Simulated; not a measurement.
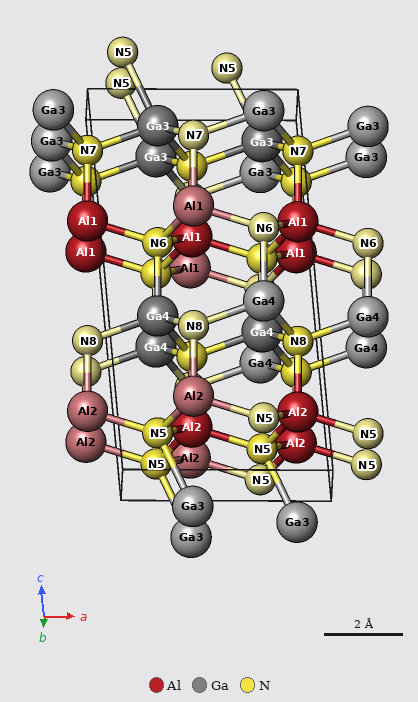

Figure 1. The structure as given in the input (ball-and-stick view of the cell 2 times as large as that of the calculation, set on its symmetry axes, seen at an oblique angle; neighbours outside the cell are drawn fainter; atoms are numbered from 1 in the order of the input). Near neighbours in the crystal (not all of them lie inside the picture): Al has 4 N at 1.89 to 1.90 Å; Ga has 4 N at 1.93 to 2.16 Å; N has 3 Al at 1.90 Å and 1 Ga at 1.96 to 2.16 Å; N has 1 Al at 1.89 Å and 3 Ga at 1.93 Å.

**Two runs on AlGaN₂**

System: AlGaN₂ (Cm, 8 atoms in the cell).
Method of run 1: DFT LDA, scalar-relativistic, plane waves, PAW, no spin polarisation.

The structure derives from a Materials Project entry. Text and figures count atoms from 1; the logs count them from 0 in places.

**Input file, run 1**
```yaml
crystal:
  lattice:
    - [-3.1452826441, 0.0, 0.0]
    - [-1.5726413221, -2.7238946718, 0.0]
    - [-3.931446041, -2.26982143, 10.19378746]
  atoms:
    - { symbol: Al, position: [-0.2894733248, -0.2894733248, 0.347381885] }
    - { symbol: Al, position: [-0.7061233248, -0.7061233248, 0.847381885] }
    - { symbol: Ga, position: [0.5863889571, 0.5863889571, 0.096337105] }
    - { symbol: Ga, position: [0.1697389571, 0.1697389571, 0.596337105] }
    - { symbol: "N", position: [-0.0863463949, -0.0863463949, 0.90365182] }
    - { symbol: "N", position: [0.3303036051, 0.3303036051, 0.40365182] }
    - { symbol: "N", position: [-0.1348522682, -0.1348522682, 0.161829195] }
    - { symbol: "N", position: [-0.5515022682, -0.5515022682, 0.661829195] }
basis:
  ecutwfc: 420
kpoints:
  mp_grid: { grid: [8, 8, 3] }
hamiltonian:
  xc: lda
scf:
  occupations: { method: gaussian, width: 0.05 }
output:
  forces: true
  stress: true
  eigenvalues: true
```

Command:
```bash
dft run input.yaml --threads 2 --pin off --max-ram 5120MiB --backend cpu --events-out ev --progress --plain --runs-dir out
```

Hardware: 2 threads of AMD EPYC (Zen 3), 32 GiB of memory available, shared host.

**Output, shortened to warnings, some set-up lines, iterations and results (run 1)**
```
Basis set: ecut = 420 eV, 1699 PW (Γ)
Symmetry: 2 space group operations
k-points: 57 of 192 (time reversal used)
Initial density: superposition of atomic densities (neutral atoms: chi_scale 0, normalization atom), corrected by the library's trained network
[...]
SCF iter   1: F=—  HF=-9943.065726 eV  |F-HF|=—  |Δ(HF+E_count)|=         —  Δρ=1.20e-2  dr2=1.42e-1  ethr=1.77e-3  ⟨swp⟩=6.3  Hψ=8582  notcnv=0  defer=9
SCF iter   2: F=—  HF=-9943.032312 eV  |F-HF|=—  |Δ(HF+E_count)|=   3.34e-2  Δρ=4.87e-3  dr2=2.84e-2  ethr=2.73e-4  ⟨swp⟩=2.0  Hψ=2694  notcnv=0  defer=155
SCF iter   3: F=—  HF=-9943.024680 eV  |F-HF|=—  |Δ(HF+E_count)|=   7.63e-3  Δρ=1.37e-3  dr2=1.90e-3  ethr=5.45e-5  ⟨swp⟩=2.0  Hψ=2758  notcnv=0  defer=99
SCF iter   4: F=—  HF=-9943.024042 eV  |F-HF|=—  |Δ(HF+E_count)|=   6.39e-4  Δρ=4.88e-4  dr2=5.03e-4  ethr=3.65e-6  ⟨swp⟩=2.0  Hψ=2779  notcnv=0  defer=99
SCF iter   5: F=—  HF=-9943.023791 eV  |F-HF|=—  |Δ(HF+E_count)|=   2.50e-4  Δρ=1.98e-4  dr2=5.35e-5  ethr=9.67e-7  ⟨swp⟩=2.0  Hψ=3223  notcnv=0  defer=99
SCF iter   6: F=—  HF=-9943.023772 eV  |F-HF|=—  |Δ(HF+E_count)|=   1.94e-5  Δρ=5.22e-5  dr2=2.83e-6  ethr=1.03e-7  ⟨swp⟩=2.1  Hψ=2468  notcnv=0  defer=99
SCF iter   7: F=-9943.023771 eV  HF=-9943.023771 eV  |F-HF|=2.66e-8  |Δ(HF+E_count)|=   8.60e-7  Δρ=9.78e-6  dr2=8.19e-8  ethr=1.92e-10  ⟨swp⟩=8.0  Hψ=9317  notcnv=0
SCF 1 converged in 7 iterations: F = -9943.023771 eV  dr2 = 8.19e-8
SCF converged after 7 iterations
Free energy (F): -9943.023771 eV
Harris-Foulkes:  -9943.023771 eV  (|F-HF|=2.66e-8)
Internal energy: -9943.023771 eV  (E = F + TS)
E sigma→0 (E₀):  -9943.023771 eV
Fermi energy:    9.583219 eV
--- Per-component energies (eV) ---
  E_band       = -14.470214
  E_kinetic    = 809.530550
  E_local      = -5090.652676  (includes V_loc(G=0)·N_el)
  E_nonlocal   = 1070.013959
  E_hartree    = 2305.284264
  E_xc         = -456.006228
  E_vxc        = -482.506412  (∫ρ·V_xc dr)
  E_paw        = -5194.013407  (= ΣΔE_a)
  E_vpaw       = -931.425122  (= ΣTr[D̂ρ^β])
  E_aug_tail   = 0.000191  (compensation charges beyond the density's cutoff)
  E_ewald      = -3391.068994
  E_core_change = 3.888569  (= ΣΔE_core)
  E_smearing   = -0.000000  (= −TS)
  E_closure    = 0.000000  (closes the sum)
  Σ components = -9943.023771   (vs F -9943.023771, Δ=0.00e0)
--- Forces (eV/Å), atoms counted from 1 ---
  atom   1  Al    -0.07757584    -0.04478843     0.25283872
  atom   2  Al    -0.06753825    -0.03899323    -0.16216747
  atom   3  Ga    -0.80446354    -0.46445724    -0.32025654
  atom   4  Ga     0.01831451     0.01057389     0.17764723
  atom   5  N      1.32972192     0.76771531     0.33880238
  atom   6  N     -0.00508292    -0.00293463    -0.00913958
  atom   7  N     -0.45744423    -0.26410555     0.07123742
  atom   8  N      0.06402349     0.03696398    -0.34886210
  max |Σ_I F_I| component: 1.00e-4 eV/Å
--- Stress (GPa, compression-positive) ---
       -7.738862      -0.798755      -6.174600
       -0.798755      -6.816539      -3.564907
       -6.174600      -3.564907      -3.279036
  P = ⅓ Tr σ = -5.9448 GPa (-59.448 kbar)
```

The input of run 2 differs as follows (lines with − go, lines with + come):
```diff
-  mp_grid: { grid: [8, 8, 3] }
+  mp_grid: { grid: [3, 3, 1] }
+  dispersion: d3bj
```

Predict how the results change.

The total energies belong to different models, so their difference says nothing on which is more stable or more accurate. The gap on the mesh goes from 2.44 to 2.39 eV. The pressure goes from −5.94 to −9.79 GPa. The SCF takes 8 iterations against 7. The irreducible k-points go from 57 to 4.

**Output, shortened to warnings, some set-up lines, iterations and results (run 2)**
```
Warning: the engine holds no damping parameters fitted to this dispersion correction and functional, so the run takes those fitted to pbe (hamiltonian.dispersion, under Limitations)
Basis set: ecut = 420 eV, 1699 PW (Γ)
Symmetry: 2 space group operations
k-points: 4 of 9 (time reversal used)
Initial density: superposition of atomic densities (neutral atoms: chi_scale 0, normalization atom), corrected by the library's trained network
[...]
SCF iter   1: F=—  HF=-9944.548714 eV  |F-HF|=—  |Δ(HF+E_count)|=         —  Δρ=8.03e-3  dr2=5.81e-2  ethr=1.77e-3  ⟨swp⟩=6.5  Hψ=604  notcnv=0  defer=1
SCF iter   2: F=—  HF=-9944.535190 eV  |F-HF|=—  |Δ(HF+E_count)|=   1.35e-2  Δρ=3.47e-3  dr2=1.50e-2  ethr=1.12e-4  ⟨swp⟩=1.8  Hψ=191  notcnv=0  defer=6
SCF iter   3: F=—  HF=-9944.531264 eV  |F-HF|=—  |Δ(HF+E_count)|=   3.93e-3  Δρ=1.20e-3  dr2=1.61e-3  ethr=2.88e-5  ⟨swp⟩=2.0  Hψ=189  notcnv=0  defer=3
SCF iter   4: F=—  HF=-9944.530526 eV  |F-HF|=—  |Δ(HF+E_count)|=   7.38e-4  Δρ=3.89e-4  dr2=4.15e-4  ethr=3.09e-6  ⟨swp⟩=2.0  Hψ=227  notcnv=0  defer=3
SCF iter   5: F=—  HF=-9944.530356 eV  |F-HF|=—  |Δ(HF+E_count)|=   1.71e-4  Δρ=1.51e-4  dr2=3.21e-5  ethr=7.97e-7  ⟨swp⟩=2.0  Hψ=212  notcnv=0  defer=3
SCF iter   6: F=—  HF=-9944.530340 eV  |F-HF|=—  |Δ(HF+E_count)|=   1.53e-5  Δρ=2.80e-5  dr2=9.42e-7  ethr=6.16e-8  ⟨swp⟩=2.0  Hψ=170  notcnv=0  defer=5
SCF iter   7: F=—  HF=-9944.530340 eV  |F-HF|=—  |Δ(HF+E_count)|=   2.23e-7  Δρ=1.37e-5  dr2=1.23e-7  ethr=1.81e-9  ⟨swp⟩=2.0  Hψ=228  notcnv=0  defer=5
SCF iter   8: F=-9944.530340 eV  HF=-9944.530340 eV  |F-HF|=3.69e-8  |Δ(HF+E_count)|=   7.97e-8  Δρ=5.33e-6  dr2=2.32e-8  ethr=1.92e-10  ⟨swp⟩=9.0  Hψ=598  notcnv=0
SCF 1 converged in 8 iterations: F = -9944.530340 eV  dr2 = 2.32e-8
SCF converged after 8 iterations
Free energy (F): -9944.530340 eV
Harris-Foulkes:  -9944.530340 eV  (|F-HF|=3.69e-8)
Internal energy: -9944.530340 eV  (E = F + TS)
E sigma→0 (E₀):  -9944.530340 eV
Fermi energy:    9.647396 eV
--- Per-component energies (eV) ---
  E_band       = -12.140670
  E_kinetic    = 811.761928
  E_local      = -5093.683756  (includes V_loc(G=0)·N_el)
  E_nonlocal   = 1069.923314
  E_hartree    = 2307.525216
  E_xc         = -455.827853
  E_vxc        = -482.336065  (∫ρ·V_xc dr)
  E_paw        = -5194.958556  (= ΣΔE_a)
  E_vpaw       = -932.860441  (= ΣTr[D̂ρ^β])
  E_aug_tail   = 0.000194  (compensation charges beyond the density's cutoff)
  E_ewald      = -3391.068994
  E_disp       = -2.090402  (pairwise vdW)
  E_core_change = 3.888569  (= ΣΔE_core)
  E_smearing   = -0.000000  (= −TS)
  E_closure    = 0.000000  (closes the sum)
  Σ components = -9944.530340   (vs F -9944.530340, Δ=0.00e0)
--- Forces (eV/Å), atoms counted from 1 ---
  atom   1  Al    -0.08498947    -0.04906869     0.26002392
  atom   2  Al    -0.06185887    -0.03571424    -0.15514758
  atom   3  Ga    -0.84070018    -0.48537848    -0.28957687
  atom   4  Ga     0.02741585     0.01582855     0.20796831
  atom   5  N      1.35284670     0.78106640     0.24510579
  atom   6  N      0.00473591     0.00273428    -0.08678020
  atom   7  N     -0.44860727    -0.25900353     0.12658709
  atom   8  N      0.05114180     0.02952673    -0.30814592
  max |Σ_I F_I| component: 3.45e-5 eV/Å
--- Stress (GPa, compression-positive) ---
      -10.884469      -0.783436      -6.457854
       -0.783436      -9.979835      -3.728444
       -6.457855      -3.728444      -8.503646
  P = ⅓ Tr σ = -9.7893 GPa (-97.893 kbar)
```

**The two runs side by side**

| quantity | run 1 | run 2 |
| --- | --- | --- |
| outcome | converged | converged |
| free energy per atom (eV) | −1242.8780 | −1243.0663 |
| gap on the mesh (eV) | 2.44 | 2.39 |
| pressure (GPa) | −5.94 | −9.79 |
| largest force (eV/Å) | 1.572 | 1.581 |
| SCF iterations | 7 | 8 |
| irreducible k-points | 57 | 4 |
| plane waves at Γ | 1699 | 1699 |
| wall time (shared host) | 8.2 s | 0.96 s |

For run 2: These settings are looser than, or depart from, a standard set-up, so the numbers are not reference values for this system. Warnings: the dispersion correction has no parameters fitted for this combination and takes those fitted for PBE.
